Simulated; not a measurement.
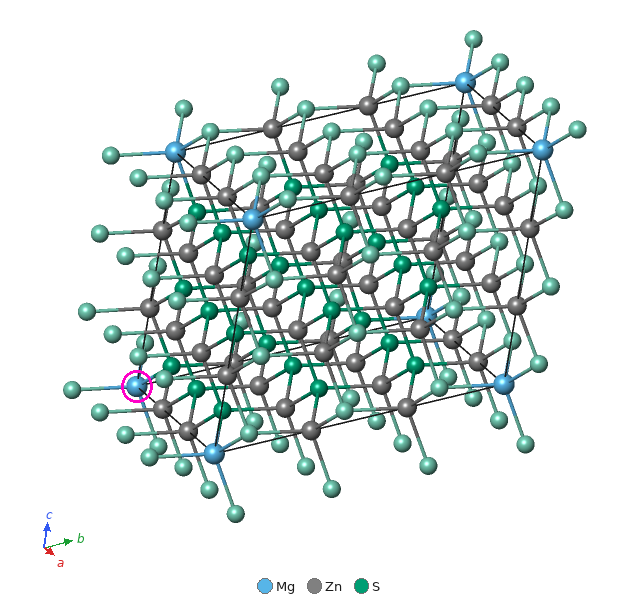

The figure gives a ball-and-stick picture of the atoms, viewed slightly off an axis. Thin lines show the simulation cell, with boundary atoms drawn in all their periodic places. Neighbours across the faces are drawn wherever a bond reaches them, in fainter colours.

Cell parameters: a = 11.486 Å, b = 11.486 Å, c = 11.486 Å, α = 60.00°, β = 60.00°, γ = 60.00°.

The composition is MgZn26S27.

Which Bravais lattice does it have?

Answer. Face-centred cubic.

Which atom does the ring mark, and what are its neighbours?

Answer. It is the only magnesium atom in the cell, bonded to four S in a tetrahedral arrangement at about 2.4 Å.

How many neighbours does Zn have, and of what kind?

Answer. Four S in a tetrahedral arrangement at about 2.3 Å.

Describe the connectivity.

Answer. The bonds build a three-dimensional framework.

The model was built from a structure as deposited in the Crystallography Open Database, repeated into a supercell with a point defect put in. The atoms were relaxed in a fixed cell with DFT, PBE, plane-wave PAW, scalar-relativistic, frozen cores.

Timing: the run behind this (54 atoms in its input) took 51 s on 4 threads of AMD EPYC 9R45 (Zen 5), with a peak memory of 6.3 GiB. Command: `dft run input.yaml --threads 4 --pin off --max-ram 8192MiB --backend cpu --events-out ev --progress --plain --runs-dir out`. The host was shared with other jobs. The program was a development build.
